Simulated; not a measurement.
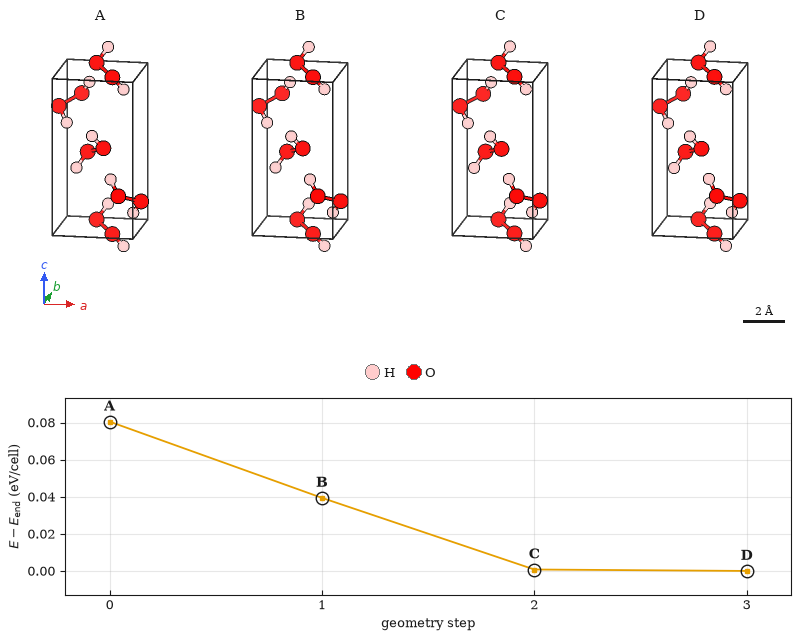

Frames of a relaxation of a crystal of HO (set up in P4_12_12), marked on the history of the run. A ball-and-stick model of the cell of the calculation, seen slightly off an axis.

These are results of an electronic-structure code, DFT, PBE, plane-wave PAW, default files, scalar-relativistic, frozen cores, not measurements. Settings: plane-wave cutoff 420 eV; k-point mesh 8 × 8 × 4; occupations fermi dirac; smearing width 0.05 eV; no spin polarisation; potentials kind: paw, frozen_core: stored; atoms relaxed in a fixed cell; force threshold 0.02 eV/Å; at most 60 steps.

Describe the path.

Answer. The energy falls by 80.5 meV per cell of the calculation in 3 geometry steps. Largest force component: 0.26 eV/Å at the start, 0.016 eV/Å at the end. The largest moves, 0.13 Å, are those of H atoms. Largest moves by element: H 0.13 Å, O 0.12 Å. The lattice vectors keep their values. Some distances before and after: H–O 0.989 → 1.006 Å, O–O 1.453 → 1.459 Å. The space group stays P4_12_12 (No. 92). Cost: 45 s on 1 thread of Intel(R) Xeon(R) Platinum 8375C CPU @ 2.90GHz (Ice Lake), on a shared host, peak memory 0.55 GiB. From step 0 to 1: H atoms move most (0.05 Å), energy −41.1 meV per cell of the calculation. From step 1 to 2: O atoms move most (0.08 Å), energy −38.6 meV per cell of the calculation. From step 2 to 3: energy −0.8 meV per cell of the calculation.
